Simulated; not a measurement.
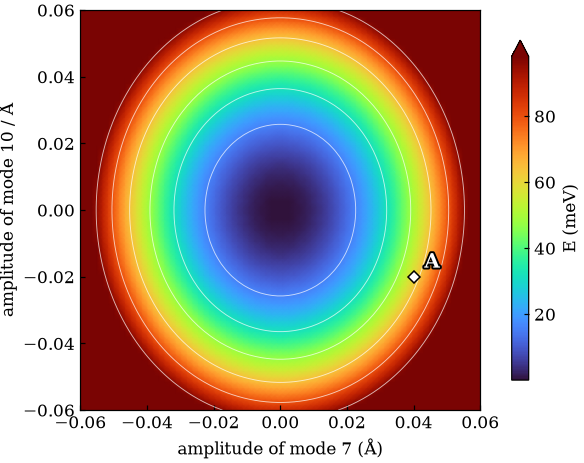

Si (I4/mmm, No. 139; 4 atoms in the cell). The energy is mapped over two normal modes frozen in (zone-centre modes of the 4-atom cell of this scan). First axis: amplitude of mode 7 (388 cm⁻¹), largest displacement. Second axis: amplitude of mode 10 (482 cm⁻¹), largest displacement. Nothing is relaxed (the cell and all other modes fixed). The grid has 7 × 7 points; 16 points were computed and 33 follow by symmetry. Points are written as (first, second). All energies are given in meV per cell relative to the lowest grid point. Theory: DFT PBE, scalar-relativistic, plane waves, PAW. Settings: cutoff 420 eV, k-mesh 10×10×10, gaussian smearing 0.05 eV, no spin polarisation.

The picture shows a smooth colour map with a few white contour lines, one colour for all values above the top of the scale, the point A. Between grid points the surface is interpolated.

Which way does the force act at A, and how strong is it?

A, at (0.04 Å, −0.02 Å), is not a stationary point. The computed force is 2500 meV for each Å towards smaller values of the first coordinate and 960 meV for each Å towards larger values of the second coordinate.

PAW datasets: the set soft_1.

Time and hardware: the run behind this (4 atoms in its input) needed 7.7 min (wall time) on one thread of Intel Xeon Platinum 8488C (Sapphire Rapids). The command was `dft run input.yaml --threads 1 --pin off --max-ram 2048MiB --backend cpu --events-out ev --progress --plain --runs-dir out`. The host was shared, and the program was a development build.
